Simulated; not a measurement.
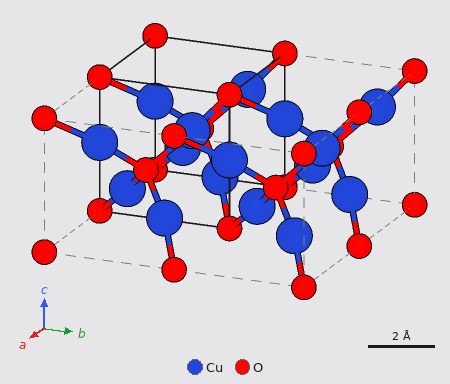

The crystal in a ball-and-stick representation, seen from a general direction. Shown are 2×2×1 repeats of the unit cell, one of them outlined in solid lines.

Cu2O, a = 4.30 Å, b = 4.30 Å, c = 4.30 Å, α = 90.00°, β = 90.00°, γ = 90.00°.

Run with DFT PBE, scalar-relativistic, plane waves, PAW and these settings: wavefunction cutoff 420 eV, an 8×8×8 mesh of k-points, Gaussian smearing of 0.05 eV, no spin polarisation.

> What is the electronic character?

A semiconductor at this level, with a gap of 0.39 eV on the k-mesh (the true edges may lie between mesh points, so the gap can be somewhat smaller).

> Under what pressure is the structure?

The computed pressure is 4.5 GPa (compressed: it would expand). The stress isn't hydrostatic: its largest component is 10.1 GPa in size.

It goes back to a structure as deposited in the Crystallography Open Database. The cell was then strained or its atoms displaced on purpose. A calculation with the program used it as input.

At this level of theory the run's own cell isn't at rest (compressed, at 5 GPa and force components up to 4.9 eV/Å), so its distances can differ from those at equilibrium, the more so the softer the solid.

Timing: the PBE single point behind this (6 atoms in its input) took 2.1 min (wall time) on 2 threads of Intel Xeon at 2.5 GHz (Skylake/Cascade Lake), with a peak memory of 0.93 GiB. Launch command: `dft run input.yaml --threads 2 --pin off --max-ram 5120MiB --backend cpu --events-out ev --progress --plain --runs-dir out`. The host was shared, and the program was a development build.
